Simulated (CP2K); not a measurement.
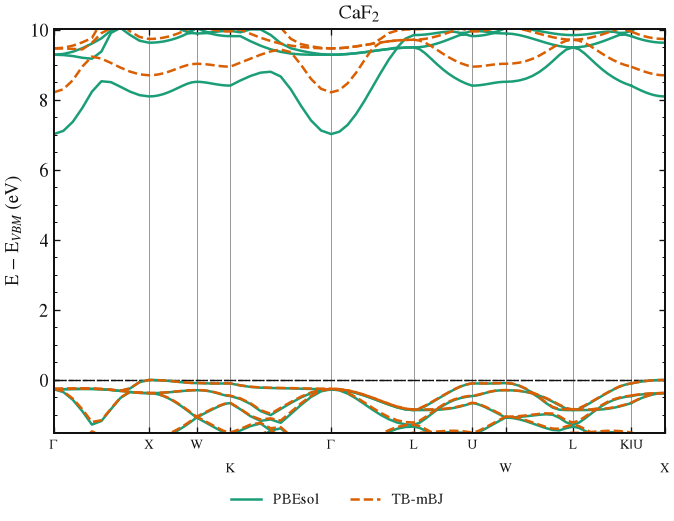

Band structures of fluorite-type CaF₂, space group Fm-3m (No. 225), 3 atoms in the primitive cell (cubic a = 5.462 Å), by two methods on the same cell. Each is counted from its own valence-band top.

### How do the methods compare?

PBEsol gives a gap of 7.02 eV along the path and TB-mBJ gives a gap of 8.21 eV along the path. Over the top 3 filled bands the two differ by 0.02 eV on average.

Settings. PBEsol: POTENTIAL_UZH Ca GTH-PBE-q10, F GTH-PBE-q7; TZVP-MOLOPT-PBE-GTH basis, no spin polarisation, no spin-orbit coupling, 8×8×8 k mesh, Fermi-Dirac smearing of 0.05 eV (CP2K 2026.2). TB-mBJ: POTENTIAL_UZH Ca GTH-PBE-q10, F GTH-PBE-q7; TZVP-MOLOPT-PBE-GTH basis, no spin polarisation, no spin-orbit coupling, 8×8×8 k mesh, Fermi-Dirac smearing of 0.05 eV (CP2K 2026.2).

The potentials were made for another functional. The basis of atomic orbitals isn't converged, which shifts gaps and empty levels. LDA, GGA and most meta-GGA functionals understate gaps. TB-mBJ: this is a model potential without an energy functional, so only levels have meaning.

Wall-clock times with 3 atoms in the input: PBEsol band structure, 16 s; TB-mBJ band structure, 60 s. They ran on 2 threads of Arm Neoverse V2. Launch command: `OMP_NUM_THREADS=2 cp2k.psmp -i caf2_bands.inp -o caf2_bands.out`. Each time covers all that its run computed. The hosts were shared, so the times are rough.
